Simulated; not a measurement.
## Electronic structure of LaSn7O16 (cell with a defect) in real space

The calculation's input:

```
crystal:
  lattice:
    - [-4.7684401835, 4.7684401835, 0.0]
    - [-4.7684401835, -4.7684401835, 0.0]
    - [4.7684401835, 0.0, 6.42479141]
  atoms:
    - { symbol: La, position: [0.625, 0.125, 0.25], spin: 0.143 }
    - { symbol: Sn, position: [0.875, 0.375, 0.75] }
    - { symbol: Sn, position: [0.125, 0.625, 0.25] }
    - { symbol: Sn, position: [0.375, 0.875, 0.75] }
    - { symbol: Sn, position: [0.0, 1.0, 0.0] }
    - { symbol: Sn, position: [0.25, 0.25, 0.5] }
    - { symbol: Sn, position: [0.5, 0.5, 0.0] }
    - { symbol: Sn, position: [0.75, 0.75, 0.5] }
    - { symbol: O, position: [0.9312544396, 0.125, 0.25], spin: 0.143 }
    - { symbol: O, position: [0.1812544396, 0.375, 0.75] }
    - { symbol: O, position: [0.4312544396, 0.625, 0.25] }
    - { symbol: O, position: [0.6812544396, 0.875, 0.75] }
    - { symbol: O, position: [0.3187455604, 0.125, 0.25], spin: 0.143 }
    - { symbol: O, position: [0.5687455604, 0.375, 0.75] }
    - { symbol: O, position: [0.8187455604, 0.625, 0.25] }
    - { symbol: O, position: [0.0687455604, 0.875, 0.75] }
    - { symbol: O, position: [0.5, 0.1937455604, 0.0], spin: 0.143 }
    - { symbol: O, position: [0.75, 0.4437455604, 0.5], spin: 0.143 }
    - { symbol: O, position: [0.0, 0.6937455604, 0.0] }
    - { symbol: O, position: [0.25, 0.9437455604, 0.5] }
    - { symbol: O, position: [0.5, 0.8062544396, 0.0], spin: 0.143 }
    - { symbol: O, position: [0.75, 0.0562544396, 0.5], spin: 0.143 }
    - { symbol: O, position: [0.0, 0.3062544396, 0.0] }
    - { symbol: O, position: [0.25, 0.5562544396, 0.5] }
  host:
    lattice:
      - [4.7684401835, 0.0, 0.0]
      - [0.0, 4.7684401835, 0.0]
      - [0.0, 0.0, 3.212395705]
    atoms:
      - { symbol: Sn, position: [0.5, 0.5, 0.5] }
      - { symbol: Sn, position: [0.0, 0.0, 0.0] }
      - { symbol: O, position: [0.1937455604, 0.8062544396, 0.5] }
      - { symbol: O, position: [0.8062544396, 0.1937455604, 0.5] }
      - { symbol: O, position: [0.3062544396, 0.3062544396, 0.0] }
      - { symbol: O, position: [0.6937455604, 0.6937455604, 0.0] }
basis:
  ecutwfc: 420
  xc_grid: 2
kpoints:
  mp_grid: { grid: [3, 3, 3], shift: [0.0, 0.0, 0.0] }
hamiltonian:
  xc: pbesol
scf:
  occupations: { method: gaussian, width: 0.02 }
  lower_state_search: "off"
output:
  forces: true
  stress: false
  eigenvalues: true
  populations: true
  charged_corrections:
    defect_position: [0.625, 0.125, 0.25]
    epsilon: [[13.4816, 0.0, 0.0], [0.0, 13.4816, 0.0], [0.0, 0.0, 10.4263]]
  write_density: true
  write_potential: true
  elf: true
  volumetric_format: npy
magnetization:
  spin_polarized: true
relax:
  adjacent_minimum: "off"
  f_tol: 0.03
  max_steps: 40
```

Command:

```sh
dft run input.yaml --threads 8 --pin off --max-ram 16384MiB --backend cpu --events-out ev --progress --plain --runs-dir out
```

The fields are those of the run's last geometry, not of the input's.

The program warned that a starting moment wasn't kept; spin-polarised, but the moments vanished.

All numbers below come from DFT PBEsol, scalar-relativistic, plane waves, PAW.

In a PAW calculation such maps are meaningful between the atoms, not at the nuclei.

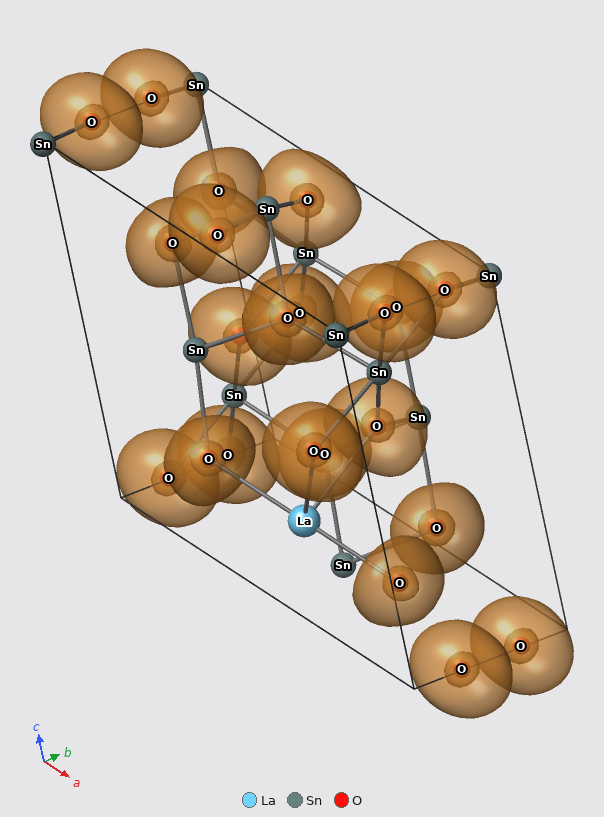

Figure 1. Isosurface of the ELF at 0.65 (orange), seen slightly off an axis. Core shells and regions of very low density are left out. Sticks mark near contacts.

> Identify the bonds, lone pairs and shells in this picture.

At this value the surface marks out 16 regions wrapped around O (the valence shell of each), counted in one cell of 24 atoms. Regions shared between cells count once. Profiles from the grid: Sn–O (1.99 Å): the ELF peaks at about 0.80 in the valence shell of O, 0.6 Å from its nucleus, and is about 0.25 at the midpoint; no localised pair shows between them. La–O (2.19 Å): the ELF is about 0.40 at the midpoint and 0.30 at its lowest between the atoms (no shared electron pair shows on this line).

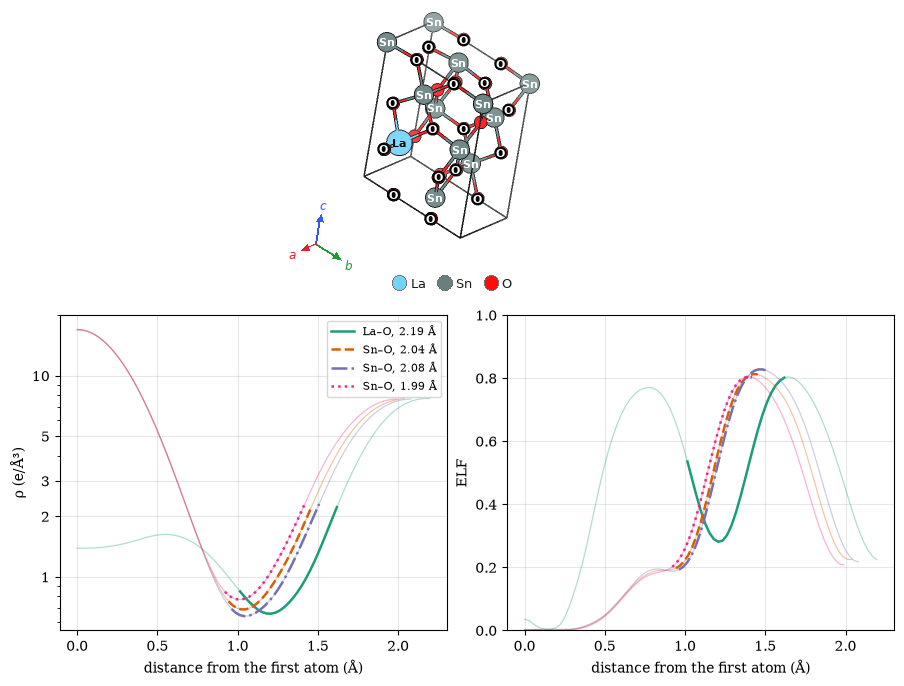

Figure 2. Valence charge density (pseudo) and electron localisation function along straight lines between neighbouring atoms. Thin, pale parts lie inside the atomic spheres. The structure is drawn too.

> What can be read from the curves?

La–O (2.19 Å): ρ at the midpoint is about 0.72 e/Å³; the ELF is about 0.40 at the midpoint and 0.30 at its lowest between the atoms: no shared electron pair shows on this line.
Sn–O (2.04 Å): ρ at the midpoint is about 0.69 e/Å³; the ELF peaks at about 0.80 in the valence shell of O, 0.6 Å from its nucleus, and is about 0.25 at the midpoint; no localised pair shows between them.
Sn–O (2.08 Å): the density is about 0.64 e/Å³ at the midpoint; the ELF peaks at about 0.85 in the valence shell of O, 0.6 Å from its nucleus, and is about 0.25 at the midpoint (no shared electron pair shows on this line).
Sn–O (1.99 Å): ρ is about 0.77 e/Å³ halfway; the ELF peaks at about 0.80 in the valence shell of O, 0.6 Å from its nucleus, and is about 0.25 at the midpoint: no localised pair shows between them.

> Does the calculation make it a metal, or give it a gap?

It has no gap at the Fermi level in this calculation.

Time and hardware: the PBEsol relaxation behind this (24 atoms in its input) took 71 s of wall time on 8 threads of Arm Neoverse V1, with a peak memory of 1.8 GiB. The machine was shared, and the program was a development build.
